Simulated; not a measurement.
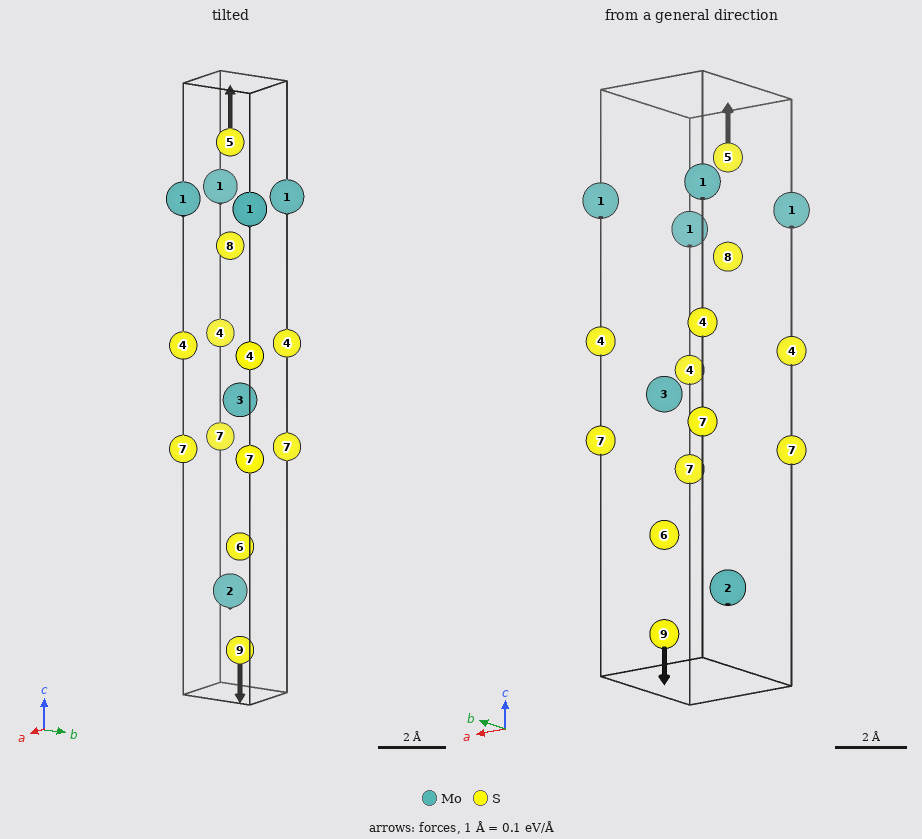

The figure gives a spheres-only picture of the atoms, viewed slightly off an axis and from a general direction. The frame is the simulation cell; atoms at its boundary are shown with their periodic copies. The arrows are the computed forces on the atoms.

System: MoS$_{2}$. Computational set-up: unnamed code, DFT PBE+D3(BJ), scalar-relativistic, plane waves, PAW, plane-wave cutoff 420 eV, k-grid 10×10×2, Gaussian smearing of 0.05 eV, no spin polarisation.

Is this an equilibrium geometry?

No. The atoms still feel forces of up to about 0.13 eV/Å, above a usual threshold of 0.01 to 0.03 eV/Å.

Provenance: a structure as deposited in the Crystallography Open Database. The cell was then strained or its atoms displaced on purpose. It was run through an electronic-structure code as a DFT input.

Run time: the PBE+D3(BJ) single point behind this (9 atoms in its input) took 4.5 s on 2 threads of Intel Xeon 6975P-C (Granite Rapids), with a peak memory of 0.53 GiB. The host was shared with other jobs. The program was a development build.
